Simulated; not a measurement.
Take the following structure.

```
CELL_PARAMETERS angstrom
4.53467 0.00000 0.00000
-2.26734 3.92714 0.00000
0.00000 0.00000 5.94967
ATOMIC_POSITIONS crystal
Te 0.26701 0.00000 0.33333
Te 0.00000 0.26701 0.66667
Te 0.73299 0.73299 0.00000
```

Question: Give a crystallographic description of this input.

Answer: The element is tellurium. Symmetry: P3_121 (No. 152), primitive hexagonal lattice. The cell holds three atoms. About every Te there are two Te in a bent arrangement at 2.89 Å. The bonds build Te chains along [001].

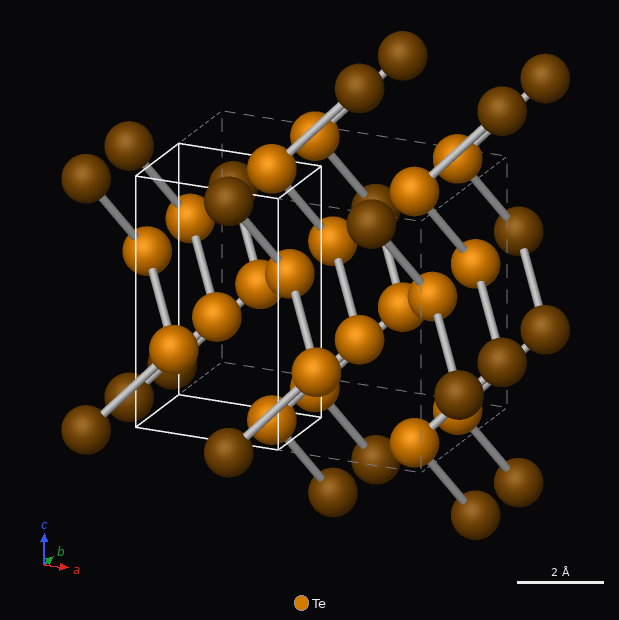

Ball-and-stick drawing of the structure, looking slightly off an axis. The solid frame is a single conventional unit cell within a 2×2×1 block. Bonded atoms from the next cells complete the picture, in fainter colours.

Origin of the cell: a structure as deposited in the Crystallography Open Database, with elements exchanged, so it need not be a known form of the compound. Earlier steps of the study, as a rule a relaxation of our own, may have changed the cell and positions, so they can lie some per cent off the listed ones. It was run through an electronic-structure code as a DFT input.

Time and hardware: the run behind this (3 atoms in its input, 3 SCF iterations) took 61 s on one thread of Arm Neoverse V1, with a peak memory of 0.46 GiB. The command was `dft run input.yaml --threads 1 --pin off --max-ram 2560MiB --backend cpu --events-out ev --progress --plain --runs-dir out`. The host was shared with other jobs. The program was a development build.
